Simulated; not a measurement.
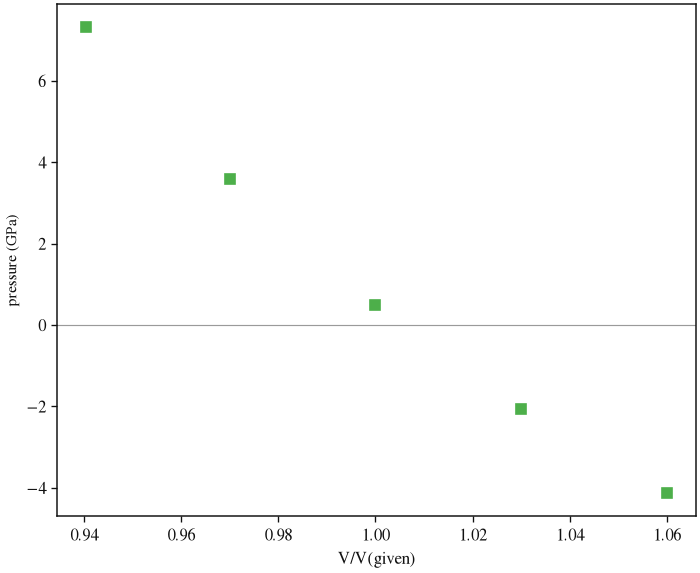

The figure shows the pressure against V/V(given) for Ag, space group P6_3/mmc (No. 194).

The given structure:
```
Ag
1.0
     2.93000    0.00000    0.00000
    -1.46500    2.53745    0.00000
     0.00000    0.00000    4.79000
Ag
2
Direct
  0.33333 0.66667 0.25000
  0.66667 0.33333 0.75000
```

How it was computed, with an electronic-structure code: periodic Kohn-Sham DFT of a crystal at fixed atoms, scaled to the stated factor times the given cell; pressure positive in compression. Level: PBE.

```
       setting            value
        method  frozen-core PAW
    relativity           scalar
        k mesh          14×14×8
   occupations      Fermi–Dirac
smearing width          0.05 eV
   wave cutoff           420 eV
       PAW set           soft_2
```

V(given) is 17.81 Å³/atom.

From this curve and the settings, what does the calculation give for the largest field gradient Vzz at the same points?

The largest field gradient Vzz goes from 0.380 1e21 V/m² at V/V(given) 0.941 to 0.347 1e21 V/m² at 1.060, not monotonically, with a high of 0.421 1e21 V/m² at 0.970.

| V/V(given) | largest field gradient Vzz (1e21 V/m²) |
| --- | --- |
| 0.941 | 0.380 |
| 0.970 | 0.421 |
| 1.000 | 0.420 |
| 1.030 | 0.390 |
| 1.060 | 0.347 |

Limits of the calculation: field gradient without spin-orbit coupling on heavy atoms; no gap: field gradients move with the k mesh; the atomic fractions, and in a volume scan the shape, are frozen while scaling, which makes layered, chain and framework solids too stiff.

Cost: 5 timed runs behind this (inputs of 2 atoms) took 3.6 to 11 s of wall time each (median 4 s), on one thread of AMD EPYC 7B13 (Zen 3). Launch command: `dft run input.yaml --threads 1 --pin off --max-ram 2048MiB --backend cpu --events-out ev --progress --plain --runs-dir out`. The hosts were shared, so the times are rough. The program was a development build.
